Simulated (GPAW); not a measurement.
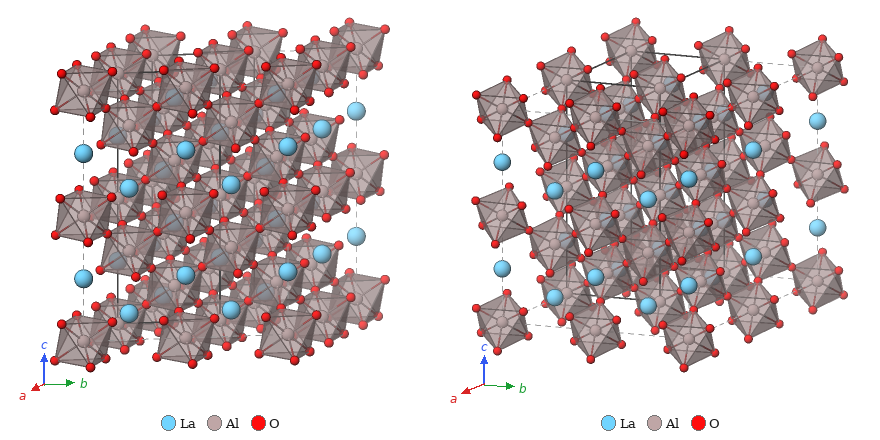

Polyhedra are drawn about Al (bonds: Al–O below 2.1 Å); other atoms are plain spheres. Two views of the same piece.

LaAlO₃ (space group R-3c, No. 167): an entry of the Crystallography Open Database, as set up for an electronic-structure calculation.

Sharing among the drawn polyhedra:

| site | polyhedron | corner-sharing neighbours | edge-sharing | face-sharing | bond (Å) |
| --- | --- | --- | --- | --- | --- |
| Al | AlO6 octahedron | 6 | 0 | 0 | 1.91 |

They form a three-dimensional framework of corner-sharing octahedra.

Run time: the PBE single point behind this (10 atoms in its input) took 6.4 min on one thread of Arm Neoverse V1. The host was shared with other jobs, which can slow a run.
